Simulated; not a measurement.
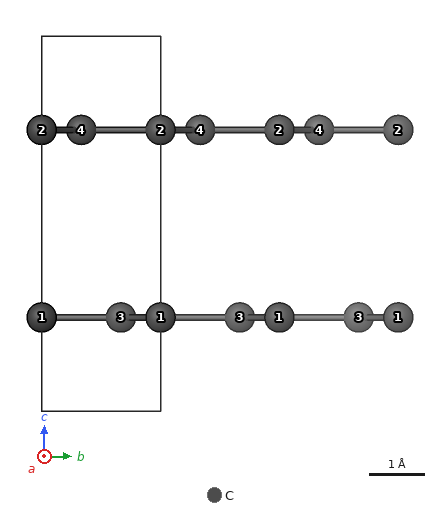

Solid C (set up in P6_3/mmc), before the relaxation. The picture is a ball-and-stick view of the cell of the calculation, repeated 1 × 3 × 1 with one cell outlined, seen along the a axis.

Case: biaxial strain in the a-b plane of +3.0 %; c and atoms relaxed.

Method: DFT r2SCAN, scalar-relativistic, plane waves, PAW.

Input file:
```yaml
crystal:
  lattice:
    - [2.5294824224, 0.0, 0.0]
    - [-1.2647412112, 2.1905960362, 0.0]
    - [0.0, 0.0, 6.909771225]
  atoms:
    - { symbol: C, position: [0.0, 0.0, 0.25] }
    - { symbol: C, position: [0.0, 0.0, 0.75] }
    - { symbol: C, position: [0.3333333333, 0.6666666667, 0.25] }
    - { symbol: C, position: [0.6666666667, 0.3333333333, 0.75] }
basis:
  ecutwfc: 500
kpoints:
  mp_grid: { grid: [24, 24, 8] }
hamiltonian:
  xc: r2scan
scf:
  occupations: { method: gaussian, width: 0.1 }
output:
  forces: true
  stress: true
  eigenvalues: true
relax:
  adjacent_minimum: "off"
  f_tol: 0.008
  max_steps: 40
  cell: { stress_tol: 0.015, fix: [a, b, gamma] }
```

Run as
```bash
dft run input.yaml --threads 1 --pin off --max-ram 2560MiB --backend cpu --events-out ev --progress --plain --runs-dir out
```

> Where does the relaxation end?

No atom moves by more than 0.005 Å relative to the cell. The volume changes by +2.7 %, with a = b unchanged at 2.529 Å, c 6.910 → 7.100 Å (+2.7 %). The space group stays P6_3/mmc (No. 194). The energy falls by 0.5 meV per atom in 3 accepted moves (4 points after the start). All forces vanish by symmetry, so only the cell relaxes. Pressure: −21.45 GPa at the start and −21.05 GPa at the end. At 1 point the geometry stayed and the basis and grid were re-selected for the new cell (energy shift of 0.1 meV per atom at most each time). Cost: 82 s on 1 thread of Arm Neoverse V2 (shared host), peak memory 0.53 GiB.

After the run, drawn alike:

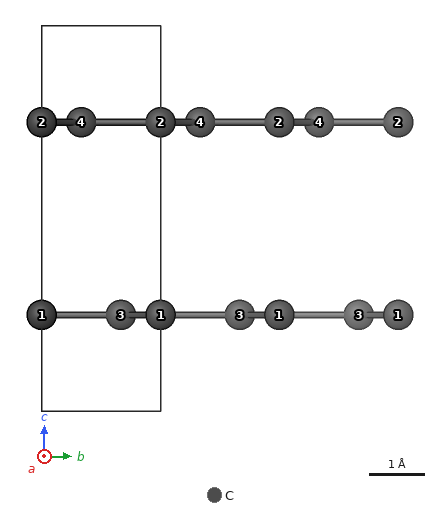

Limits of the set-up: without a dispersion correction the spacing of layers or molecules that only dispersion holds together is unreliable.
